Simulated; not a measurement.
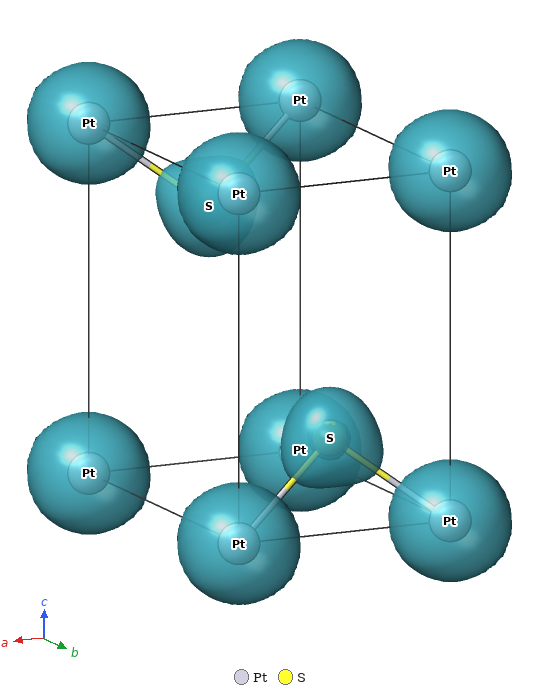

The picture shows: PtS$_{2}$. Isosurface of the valence charge density (pseudo) at 0.8 e/Å³ (cyan), seen at an oblique angle. Sticks mark near contacts.

Space group P-3m1; a cell that goes back to a database of computed crystals (as listed there, or changed since), not necessarily the ambient phase.

Theory: DFT PBE, scalar-relativistic, plane waves, PAW.

Question: How is the density connected at this value?

Answer: At this value the density breaks into separate islands; it holds about 60 % of the electrons treated as valence (semicore included). It bridges none of the near contacts. It is pinched off along the shortest Pt–S (2.40 Å) contacts. On the grid the lowest density along these lines, outside the cores, is 0.66 e/Å³ (Pt–S, 2.40 Å).

Timing: a run of the PBE cell relaxation behind this (3 atoms in its input) took 50 s of wall time on one thread of Intel Xeon Platinum 8259CL (Skylake/Cascade Lake), with a peak memory of 0.48 GiB. The host was shared, and the program was a development build.
